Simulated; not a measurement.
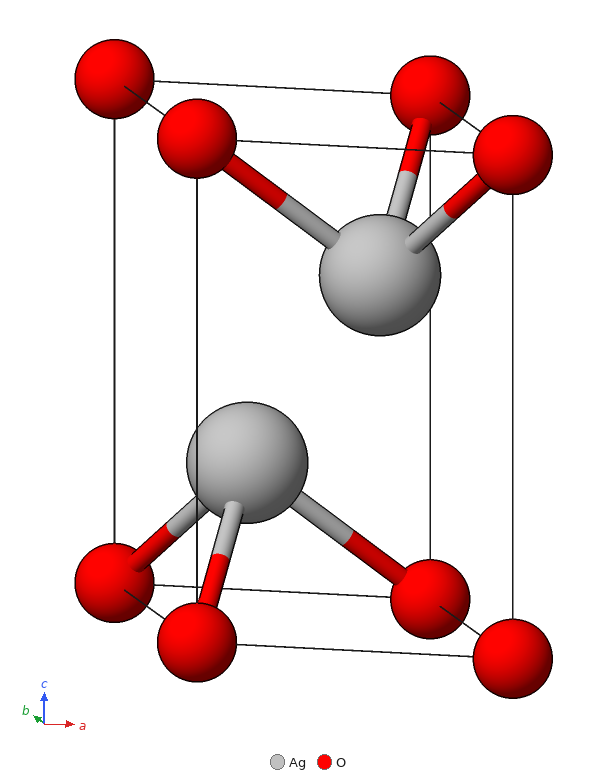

A ball-and-stick rendering, viewed slightly off an axis. The box is the conventional unit cell; atoms on or close to its faces, edges and corners are drawn wherever they repeat. Cell: a = 3.19 Å, b = 3.19 Å, c = 5.00 Å, α = 90.00°, β = 90.00°, γ = 120.00°.

The structure was taken from a structure as deposited in the Crystallography Open Database. Earlier steps of the study, as a rule a relaxation of our own, may have changed the cell and positions, so they can lie some per cent off the listed ones. It went into a calculation with the program.

> What can be read from this drawing?

The structure is one of Ag2O. Space group P-3m1 (No. 164), lattice primitive hexagonal. In the cell are 2 Ag, 1 O, which makes 1 formula unit. The Ag atoms are each bonded to three O in a trigonal pyramidal arrangement at about 2.3 Å. The O atoms are each bonded to six Ag in an octahedral arrangement at about 2.3 Å. Not all metal-metal contacts are counted. The bonds build Ag2O layers parallel to (001).

The calculation used DFT PBE, scalar-relativistic, plane waves, PAW, with a 420 eV plane-wave basis, the zone sampled with 12×12×8 points, Gaussian smearing of 0.05 eV, no spin polarisation.

> Does it come out as a metal, or with a gap?

A metal: bands cross the Fermi level.

> How charged are the atoms, by the Bader scheme?

Ag +0.46 e; O -0.92 e.

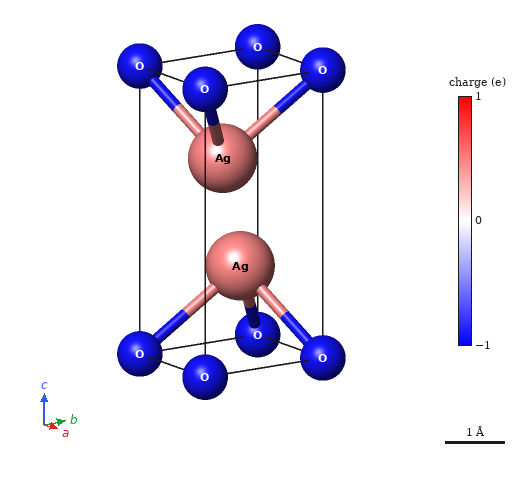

The atoms coloured by those charges. The run's cell of 3 atoms is drawn.

> Is the structure in equilibrium?

Yes. All forces vanish to within 0.01 eV/Å. The pressure is 0.0 GPa, close to zero.

Timing: the PBE single point behind this (3 atoms in its input) needed 22 s of wall time on 2 threads of Arm Neoverse V2, with a peak memory of 0.57 GiB. Command: `dft run input.yaml --threads 2 --pin off --max-ram 2662MiB --backend cpu --events-out ev --progress --plain --runs-dir out`. The host was shared with other jobs. The program was a development build.
